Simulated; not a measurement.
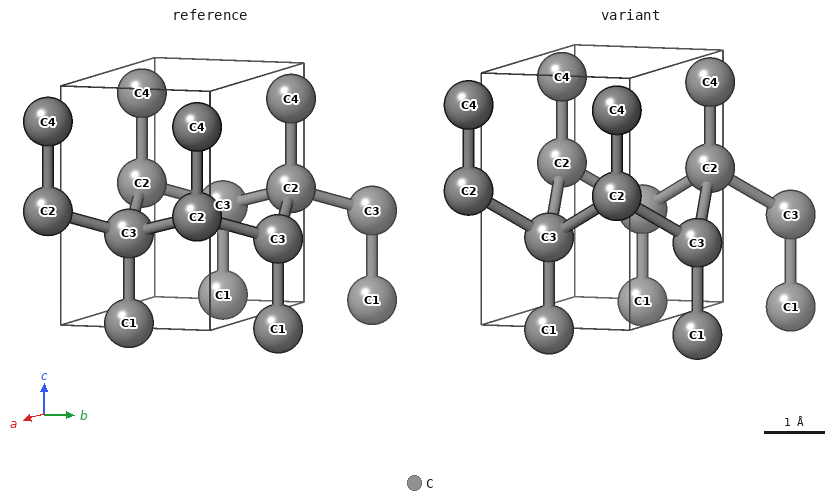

Left: a symmetric starting cell of C. Right: the same structure after one change, at the same scale. Style: ball-and-stick. Shown: the cell of the calculation, repeated 2 × 2 × 1 with one cell outlined, from a free direction.

Method: DFT PBE, scalar-relativistic, plane waves, PAW. Settings: plane-wave cutoff 420 eV; k-point mesh 12 × 12 × 6; occupations gaussian; smearing width 0.02 eV; no spin polarisation.

> Which change leads from the left to the right?

The cell is strained by +5.4 % along c and −0.6 % across it (volume +4.0 %) and atoms are displaced by up to 0.22 Å (root mean square over those that move 0.16 Å) relative to the cell: C2 0.22 Å along +c. No relaxation follows. The starting cell wasn't computed here and needn't be at equilibrium, so the pressure needn't be due to the change alone.

> What does the change do?

Some distances before and after: C–C 1.544 → 1.478 to 1.722 Å. The space group (tolerance 0.01 Å) goes from P6_3/mmc (No. 194) to P3m1 (No. 156). The pressure is −0.4 GPa (not all of it need come from the change, since the unchanged cell can be under pressure at this level too). The principal stresses (compression positive) are −48.8 GPa along c and 23.9 GPa across it. The largest force is 13 eV/Å, on C2, along −c. The forces point straight back along the displacements (cosine −1.00).

The PBE single point behind this (4 atoms in its input) needed 4.2 s (wall time) on one thread (processor not recorded). Command: `dft run input.yaml --threads 1 --pin off --max-ram 1331MiB --backend cpu --events-out ev --progress --plain --runs-dir out`. The program was a development build.
